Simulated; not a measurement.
The coordinates of a crystal:

```
CELL_PARAMETERS angstrom
3.23419 0.00000 0.00000
-1.61709 2.80089 0.00000
0.00000 0.00000 14.04173
ATOMIC_POSITIONS crystal
Sn 0.66667 0.33333 0.33333
O 0.33333 0.66667 0.40384
O 0.00000 0.00000 0.26283
Sn 0.33333 0.66667 0.66667
O 0.00000 0.00000 0.73717
O 0.66667 0.33333 0.59616
Sn 0.00000 0.00000 0.00000
O 0.66667 0.33333 0.07050
O 0.33333 0.66667 0.92950
```

### Give a crystallographic description of this input.

Its composition is SnO2. Its lattice is rhombohedral (trigonal R), its space group R-3m (No. 166). The prototype is cadmium chloride (CdCl₂) type. One cell contains 3 Sn, 6 O, 9 atoms in all. Sn bonds to six O in a distorted octahedral arrangement at 2.11 Å. Each O has three Sn in a trigonal pyramidal arrangement at 2.11 Å. The contacts within bonding distance build SnO2 layers parallel to (001).

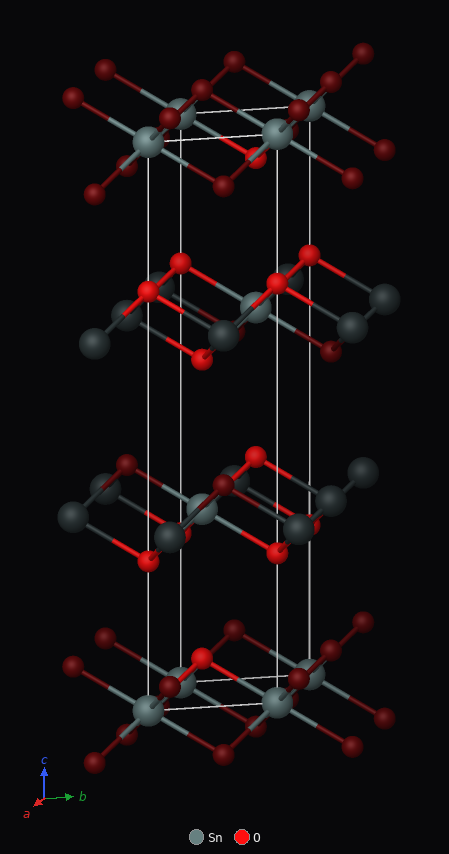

The crystal in a ball-and-stick representation, seen slightly off an axis. One conventional unit cell is outlined, and atoms on its boundary appear in each equivalent place. Every bond is drawn to its end, so some atoms lie outside the box, in fainter colours.

Origin of the cell: a structure listed in the Materials Project. The cell was then strained or its atoms displaced on purpose. It was the input of a calculation with the program.

At this level of theory the cell isn't at rest (stretched, at -5 GPa), so its distances can differ from those at equilibrium, the more so the softer the solid.

Cost: the r2SCAN single point behind this (3 atoms in its input) took 22 s of wall time on one thread of Intel Xeon Platinum 8259CL (Skylake/Cascade Lake), with a peak memory of 0.57 GiB. Command: `dft run input.yaml --threads 1 --pin off --max-ram 2560MiB --backend cpu --events-out ev --progress --plain --runs-dir out`. The host was shared, so the time is rough. The program was a development build.
